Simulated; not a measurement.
Elastic-constant calculation of YPd$_{3}$ (part 1 of 2)

System: YPd$_{3}$ (Pm-3m, 4 atoms in the cell).
Method: DFT PBEsol, scalar-relativistic, plane waves, PAW, no spin polarisation.

The structure derives from an entry of the Crystallography Open Database. It belongs to a series of runs on one base structure; here: elastic constants, atoms relaxed. Figures and captions count atoms from 1; the log counts them from 0 in places.

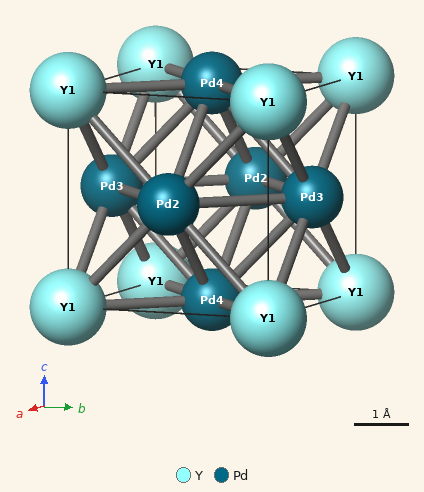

Fig. 1: The structure (ball-and-stick view of the cell of the calculation, seen slightly off an axis; atoms are numbered from 1 in the order of the input). An atom can appear more than once, as a periodic image.

Input
```yaml
crystal:
  lattice:
    - [4.0573531968, 0.0, 0.0]
    - [0.0, 4.0573531968, 0.0]
    - [0.0, 0.0, 4.0573531968]
  atoms:
    - { symbol: "Y", position: [0.0, 0.0, 0.0] }
    - { symbol: Pd, position: [0.0, 0.5, 0.5] }
    - { symbol: Pd, position: [0.5, 0.0, 0.5] }
    - { symbol: Pd, position: [0.5, 0.5, 0.0] }
basis:
  ecutwfc: 420
kpoints:
  mp_grid: { grid: [10, 10, 10] }
hamiltonian:
  xc: pbesol
scf:
  occupations: { method: fermi_dirac, width: 0.15 }
output:
  forces: true
  stress: true
  eigenvalues: true
elastic:
  mode: relaxed_ion
  amplitude: 0.005
  stencil: two_point
```

Command:
```bash
dft run input.yaml --threads 1 --pin off --max-ram 3072MiB --backend cpu --events-out ev --progress --plain --runs-dir out
```

The program's output
```
band count auto-derived: 41 (N_el = 65.0; filled up to band 33; 39 by the electrons, moments and atoms)
Engine: dft, aarch64-unknown-linux-gnu
Pseudopotentials: kind: paw
Pseudopotential: Y, paw, valence charge 11, recommended cutoff 420 eV (normal), Y.paw
Pseudopotential: Pd, paw, valence charge 18, recommended cutoff 420 eV (normal), Pd.paw
Functional definition: PBEsol
  exchange = pbesol_x
  correlation = pbesol_c
Crystal: 4 atoms, lattice volume = 66.793 Å³
Basis set: ecut = 420 eV, 1309 PW (Γ), exchange–correlation on 60×60×60 points (8 copies of the dense FFT grid, shifted against one another)
Bands: 41, of which v1, the nominal top of the filled ones, is band 33 counted from 1 (32 counted from 0)
Symmetry: 48 space group operations
Space group: Pm-3m (ITA 221), of the structure as read, at distance tolerance 4.1e-5 Å
k-points: 56 of 1000
Non-local potential: Y, projectors of the file, l = 0: 3, l = 1: 2, l = 2: 2, l = 3: 1
Non-local potential: Pd, projectors of the file, l = 0: 2, l = 1: 2, l = 2: 2, l = 3: 1
PAW form: soft (Blöchl's): semilocal exchange-correlation on the pseudo side does not see the compensation charge
PAW frozen core: Y, regenerated for the run's functional, and the local potential with it (the file was generated under x = pbe(κ = 0.804, μ = 0.2195149727645171), c = pbe(β = 0.06672455060314922))
PAW frozen core: Pd, regenerated for the run's functional, and the local potential with it (the file was generated under x = pbe(κ = 0.804, μ = 0.2195149727645171), c = pbe(β = 0.06672455060314922))
PAW one-centre angular grid: Y, 590 points (default); XC on 64 Gauss nodes
PAW one-centre angular grid: Pd, 590 points (default); XC on 64 Gauss nodes
Initial density: superposition of atomic densities (neutral atoms: chi_scale 0, normalization atom), corrected by the library's trained network
Initial wavefunctions: pseudopotential atomic-orbital guess
Functional: x = pbesol(κ = 0.804, μ = 0.12345679012345678), c = pbesol(β = 0.046)
SCF iter   1: F=—  HF=-24518.570060 eV  |F-HF|=—  |Δ(HF+E_count)|=         —  Δρ=1.26e-2  dr2=1.34e-1  ethr=1.77e-3  ⟨swp⟩=5.3  Hψ=8604  notcnv=0
preconditioner: auto → Kerker (q_TF=auto, 2.716 Å⁻¹)  [metal: Δε(μ)=0.027 eV  Ē_g=10.259 eV  σ=0.150 eV  W_gap=0.04  n_scr=26 (ndim 8)  ℏωp=28.4 eV  f_vac=0.000  D(μ)=2.02/eV (n_scr^D=18)]
SCF iter   2: F=—  HF=-24518.551121 eV  |F-HF|=—  |Δ(HF+E_count)|=   1.89e-2  Δρ=4.76e-3  dr2=2.39e-2  ethr=2.06e-4  ⟨swp⟩=1.0  Hψ=2744  notcnv=0
SCF iter   3: F=—  HF=-24518.547149 eV  |F-HF|=—  |Δ(HF+E_count)|=   3.97e-3  Δρ=1.12e-3  dr2=1.80e-3  ethr=3.68e-5  ⟨swp⟩=1.4  Hψ=2300  notcnv=0
SCF iter   4: F=—  HF=-24518.546785 eV  |F-HF|=—  |Δ(HF+E_count)|=   3.64e-4  Δρ=2.83e-4  dr2=9.53e-5  ethr=2.76e-6  ⟨swp⟩=1.3  Hψ=2309  notcnv=0  defer=1
SCF iter   5: F=—  HF=-24518.546762 eV  |F-HF|=—  |Δ(HF+E_count)|=   2.26e-5  Δρ=6.05e-5  dr2=2.10e-6  ethr=1.47e-7  ⟨swp⟩=2.1  Hψ=3191  notcnv=0  defer=1
SCF iter   6: F=—  HF=-24518.546765 eV  |F-HF|=—  |Δ(HF+E_count)|=   2.92e-6  Δρ=9.81e-6  dr2=5.99e-8  ethr=3.23e-9  ⟨swp⟩=2.1  Hψ=3217  notcnv=0  defer=1
SCF iter   7: F=—  HF=-24518.546765 eV  |F-HF|=—  |Δ(HF+E_count)|=   1.51e-9  Δρ=2.15e-6  dr2=3.69e-9  ethr=9.21e-11  ⟨swp⟩=2.2  Hψ=3168  notcnv=0  defer=1
SCF iter   8: F=—  HF=-24518.546765 eV  |F-HF|=—  |Δ(HF+E_count)|=  4.37e-10  Δρ=5.81e-7  dr2=2.99e-10  ethr=5.67e-12  ⟨swp⟩=2.0  Hψ=3065  notcnv=0  defer=1
SCF iter   9: F=—  HF=-24518.546765 eV  |F-HF|=—  |Δ(HF+E_count)|=  2.55e-11  Δρ=9.18e-8  dr2=5.17e-12  ethr=4.60e-13 (applied; sched 1.00e-12)  ⟨swp⟩=2.2  Hψ=3014  notcnv=0  defer=2
SCF iter  10: F=—  HF=-24518.546765 eV  |F-HF|=—  |Δ(HF+E_count)|=  7.28e-12  Δρ=1.60e-8  dr2=2.03e-13  ethr=7.96e-15 (applied; sched 1.00e-12)  ⟨swp⟩=2.0  Hψ=3021  notcnv=0  defer=17
SCF iter  11: F=-24518.546765 eV  HF=-24518.546765 eV  |F-HF|=0.00e0  |Δ(HF+E_count)|=    0.00e0  Δρ=4.70e-9  dr2=1.74e-14  ethr=1.00e-12  ⟨swp⟩=5.0  Hψ=6706  notcnv=0
SCF 1 converged in 11 iterations: F = -24518.546765 eV  dr2 = 1.74e-14
  greatest PAW one-centre occupation: 0.999 electrons in one spin orbital (limit 2), on the Pd atom at site 2 (counted from 0), in its partial waves of l = 0
Crystal: 4 atoms, lattice volume = 66.459 Å³
Symmetry: 16 space group operations
k-points: 126 of 1000
Initial density: handed on by an earlier stage of this run
Initial wavefunctions: those handed on with the density
iter 1 solved again at ethr=3.61e-6 eV; its pass at ethr=3.10e-3 eV (dr2=2.35e-3 eV) is discarded
SCF iter   1: F=—  HF=-24518.546136 eV  |F-HF|=—  |Δ(HF+E_count)|=         —  Δρ=1.42e-3  dr2=2.37e-3  ethr=3.61e-6  ⟨swp⟩=2.0  Hψ=21105  notcnv=0
preconditioner: auto → Kerker (q_TF=auto, 2.718 Å⁻¹)  [metal: Δε(μ)=0.041 eV  Ē_g=10.332 eV  σ=0.150 eV  W_gap=0.07  n_scr=26 (ndim 8)  ℏωp=28.4 eV  f_vac=0.000  D(μ)=1.79/eV (n_scr^D=18)]
SCF iter   2: F=—  HF=-24518.545849 eV  |F-HF|=—  |Δ(HF+E_count)|=   2.87e-4  Δρ=6.94e-4  dr2=6.93e-4  ethr=3.61e-6  ⟨swp⟩=1.0  Hψ=5123  notcnv=0
SCF iter   3: F=—  HF=-24518.545708 eV  |F-HF|=—  |Δ(HF+E_count)|=   1.41e-4  Δρ=2.15e-4  dr2=7.85e-5  ethr=1.07e-6  ⟨swp⟩=1.0  Hψ=5123  notcnv=0
SCF iter   4: F=—  HF=-24518.545694 eV  |F-HF|=—  |Δ(HF+E_count)|=   1.42e-5  Δρ=6.96e-5  dr2=3.74e-6  ethr=1.21e-7  ⟨swp⟩=1.2  Hψ=5142  notcnv=0
SCF iter   5: F=—  HF=-24518.545694 eV  |F-HF|=—  |Δ(HF+E_count)|=   2.62e-7  Δρ=1.55e-5  dr2=9.53e-8  ethr=5.76e-9  ⟨swp⟩=2.0  Hψ=7251  notcnv=0
SCF iter   6: F=—  HF=-24518.545694 eV  |F-HF|=—  |Δ(HF+E_count)|=   9.24e-9  Δρ=2.03e-6  dr2=2.09e-9  ethr=1.47e-10  ⟨swp⟩=2.3  Hψ=9032  notcnv=0
SCF iter   7: F=—  HF=-24518.545694 eV  |F-HF|=—  |Δ(HF+E_count)|=  2.51e-10  Δρ=6.61e-7  dr2=2.98e-10  ethr=3.22e-12  ⟨swp⟩=2.7  Hψ=8239  notcnv=0
SCF iter   8: F=—  HF=-24518.545694 eV  |F-HF|=—  |Δ(HF+E_count)|=  3.64e-11  Δρ=2.25e-7  dr2=3.51e-11  ethr=4.58e-13 (applied; sched 1.00e-12)  ⟨swp⟩=2.1  Hψ=7160  notcnv=0  defer=39
SCF iter   9: F=—  HF=-24518.545694 eV  |F-HF|=—  |Δ(HF+E_count)|=  7.28e-12  Δρ=5.22e-8  dr2=2.13e-12  ethr=5.40e-14 (applied; sched 1.00e-12)  ⟨swp⟩=2.0  Hψ=7114  notcnv=0  defer=43
SCF iter  10: F=-24518.545694 eV  HF=-24518.545694 eV  |F-HF|=0.00e0  |Δ(HF+E_count)|=    0.00e0  Δρ=1.04e-8  dr2=7.58e-14  ethr=1.00e-12  ⟨swp⟩=2.3  Hψ=17093  notcnv=0
SCF 2 converged in 10 iterations: F = -24518.545694 eV  dr2 = 7.58e-14
Crystal: 4 atoms, lattice volume = 67.127 Å³
Basis set: ecut = 420 eV, 1341 PW (Γ), exchange–correlation on 60×60×60 points (8 copies of the dense FFT grid, shifted against one another)
iter 1 solved again at ethr=4.90e-10 eV; its pass at ethr=3.10e-3 eV (dr2=3.18e-7 eV) is discarded
SCF iter   1: F=—  HF=-24518.545697 eV  |F-HF|=—  |Δ(HF+E_count)|=         —  Δρ=1.34e-4  dr2=3.21e-7  ethr=4.90e-10  ⟨swp⟩=2.3  Hψ=20775  notcnv=0
preconditioner: auto → Kerker (q_TF=auto, 2.714 Å⁻¹)  [metal: Δε(μ)=0.039 eV  Ē_g=10.276 eV  σ=0.150 eV  W_gap=0.06  n_scr=26 (ndim 8)  ℏωp=28.3 eV  f_vac=0.000  D(μ)=1.77/eV (n_scr^D=6)]
SCF iter   2: F=—  HF=-24518.545711 eV  |F-HF|=—  |Δ(HF+E_count)|=   1.37e-5  Δρ=6.84e-5  dr2=1.01e-7  ethr=4.90e-10  ⟨swp⟩=1.0  Hψ=5124  notcnv=0
SCF iter   3: F=—  HF=-24518.545713 eV  |F-HF|=—  |Δ(HF+E_count)|=   1.88e-6  Δρ=2.07e-6  dr2=3.93e-9  ethr=1.55e-10  ⟨swp⟩=1.0  Hψ=5124  notcnv=0
SCF iter   4: F=—  HF=-24518.545713 eV  |F-HF|=—  |Δ(HF+E_count)|=  3.71e-10  Δρ=6.30e-7  dr2=4.29e-10  ethr=6.04e-12  ⟨swp⟩=1.8  Hψ=5885  notcnv=0
SCF iter   5: F=—  HF=-24518.545713 eV  |F-HF|=—  |Δ(HF+E_count)|=  7.64e-11  Δρ=1.57e-7  dr2=1.54e-11  ethr=6.60e-13 (applied; sched 1.00e-12)  ⟨swp⟩=2.2  Hψ=6986  notcnv=0  defer=7
SCF iter   6: F=—  HF=-24518.545713 eV  |F-HF|=—  |Δ(HF+E_count)|=  3.64e-12  Δρ=4.39e-8  dr2=1.24e-12  ethr=2.37e-14 (applied; sched 1.00e-12)  ⟨swp⟩=2.1  Hψ=7225  notcnv=0  defer=42
SCF iter   7: F=-24518.545713 eV  HF=-24518.545713 eV  |F-HF|=0.00e0  |Δ(HF+E_count)|=    0.00e0  Δρ=7.39e-9  dr2=3.19e-14  ethr=1.00e-12  ⟨swp⟩=2.5  Hψ=17752  notcnv=0
SCF 3 converged in 7 iterations: F = -24518.545713 eV  dr2 = 3.19e-14
  greatest PAW one-centre occupation: 0.999 electrons in one spin orbital (limit 2), on the Pd atom at site 1 (counted from 0), in its partial waves of l = 0
Crystal: 4 atoms, lattice volume = 66.792 Å³
Basis set: ecut = 420 eV, 1325 PW (Γ), exchange–correlation on 60×60×60 points (8 copies of the dense FFT grid, shifted against one another)
Symmetry: 8 space group operations
k-points: 186 of 1000
iter 1 solved again at ethr=2.20e-7 eV; its pass at ethr=3.10e-3 eV (dr2=1.43e-4 eV) is discarded
SCF iter   1: F=—  HF=-24518.546348 eV  |F-HF|=—  |Δ(HF+E_count)|=         —  Δρ=3.44e-4  dr2=3.58e-5  ethr=2.20e-7  ⟨swp⟩=2.3  Hψ=30963  notcnv=0
preconditioner: auto → Kerker (q_TF=auto, 2.716 Å⁻¹)  [metal: Δε(μ)=0.043 eV  Ē_g=10.309 eV  σ=0.150 eV  W_gap=0.07  n_scr=26 (ndim 8)  ℏωp=28.4 eV  f_vac=0.000  D(μ)=1.77/eV (n_scr^D=8)]
SCF iter   2: F=—  HF=-24518.546350 eV  |F-HF|=—  |Δ(HF+E_count)|=   2.11e-6  Δρ=1.91e-4  dr2=1.27e-5  ethr=5.51e-8  ⟨swp⟩=1.0  Hψ=7569  notcnv=0
SCF iter   3: F=—  HF=-24518.546350 eV  |F-HF|=—  |Δ(HF+E_count)|=   2.93e-7  Δρ=2.26e-5  dr2=3.07e-7  ethr=1.96e-8  ⟨swp⟩=2.7  Hψ=12603  notcnv=0
SCF iter   4: F=—  HF=-24518.546349 eV  |F-HF|=—  |Δ(HF+E_count)|=   1.04e-6  Δρ=5.05e-6  dr2=1.38e-8  ethr=4.72e-10  ⟨swp⟩=2.2  Hψ=10677  notcnv=0
SCF iter   5: F=—  HF=-24518.546349 eV  |F-HF|=—  |Δ(HF+E_count)|=   2.63e-9  Δρ=8.77e-7  dr2=4.41e-10  ethr=2.12e-11  ⟨swp⟩=2.5  Hψ=11988  notcnv=0
SCF iter   6: F=—  HF=-24518.546349 eV  |F-HF|=—  |Δ(HF+E_count)|=  5.09e-11  Δρ=1.95e-7  dr2=1.79e-11  ethr=6.79e-13 (applied; sched 1.00e-12)  ⟨swp⟩=2.4  Hψ=11361  notcnv=0  defer=6
SCF iter   7: F=—  HF=-24518.546349 eV  |F-HF|=—  |Δ(HF+E_count)|=  3.64e-12  Δρ=6.77e-8  dr2=2.55e-12  ethr=2.75e-14 (applied; sched 1.00e-12)  ⟨swp⟩=2.0  Hψ=12026  notcnv=0  defer=57
SCF iter   8: F=-24518.546349 eV  HF=-24518.546349 eV  |F-HF|=3.64e-12  |Δ(HF+E_count)|=    0.00e0  Δρ=1.12e-8  dr2=5.57e-14  ethr=1.00e-12  ⟨swp⟩=2.9  Hψ=29066  notcnv=0
SCF 4 converged in 8 iterations: F = -24518.546349 eV  dr2 = 5.57e-14
iter 1 solved again at ethr=2.04e-10 eV; its pass at ethr=3.10e-3 eV (dr2=1.32e-7 eV) is discarded
```

The PBEsol elastic-constant run behind this (4 atoms in its input) needed 1.7 min on one thread of Arm Neoverse V1, with a peak memory of 0.64 GiB. The host was shared, and the program was a development build.
